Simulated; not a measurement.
The input:

```yaml
crystal:
  lattice:
    - [3.6438946123, 0.0, 0.0]
    - [-1.8219473062, 3.155705303, 0.0]
    - [0.0, 0.0, 5.72849411]
  atoms:
    - { symbol: Cd, position: [0.3333333333, 0.6666666667, 0.99866152] }
    - { symbol: Cd, position: [0.6666666667, 0.3333333333, 0.49866152] }
    - { symbol: O, position: [0.3333333333, 0.6666666667, 0.38623848] }
    - { symbol: O, position: [0.6666666667, 0.3333333333, 0.88623848] }
hamiltonian:
  xc: r2scan
  pseudopotentials: { kind: paw }
kpoints:
  mp_grid: { grid: [8, 8, 5] }
  band_path:
    path:
      - [[0.0, 0.0, 0.0], [0.5, 0.0, 0.0], [0.3333333333, 0.3333333333, 0.0], [0.0, 0.0, 0.0], [0.0, 0.0, 0.5], [0.5, 0.0, 0.5], [0.3333333333, 0.3333333333, 0.5], [0.0, 0.0, 0.5]]
      - [[0.5, 0.0, 0.5], [0.5, 0.0, 0.0]]
      - [[0.3333333333, 0.3333333333, 0.0], [0.3333333333, 0.3333333333, 0.5]]
    npoints: 14
scf:
  occupations: { method: fermi_dirac, width: 0.05 }
  n_extra_bands: 10
output:
  forces: true
  stress: true
  eigenvalues: true
  fatbands: true
```

System: wurtzite CdO, space group P6_3mc (No. 186), 4 atoms in the cell.

r2SCAN, built-in PAW, no spin polarisation, no spin-orbit coupling, 8×8×5 k mesh, 500 eV cutoff, Fermi-Dirac smearing of 0.05 eV.

What will the band structure look like? The path is Γ–M–K–Γ–A–L–H–A|L–M|K–H.

A semiconductor. The gap along this path is 0.17 eV and direct: both edges lie at Γ. Two bands meet at the valence-band top at Γ: it is doubly degenerate (spin aside). The next level lies only 0.13 eV lower. The direct gaps are 2.97 eV at A and 0.17 eV at Γ.

The PAW data sets were made with another functional. LDA, GGA and most meta-GGA functionals understate gaps. The usual form of CdO is rocksalt.

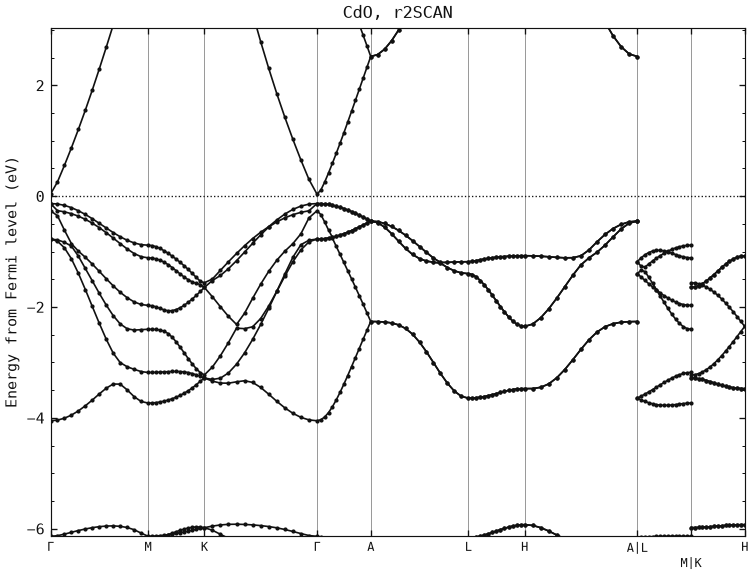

Band structure. Energies are counted from the Fermi level.

Timing: the r2SCAN band structure behind this (4 atoms in its input) took 28 s of wall time on 2 threads of Arm Neoverse V1, with a peak memory of 0.55 GiB. Command: `dft run input.yaml --threads 2 --pin off --max-ram 5632MiB --backend cpu --events-out ev --progress --plain --runs-dir out`. The host was shared with other jobs. The program was a development build.
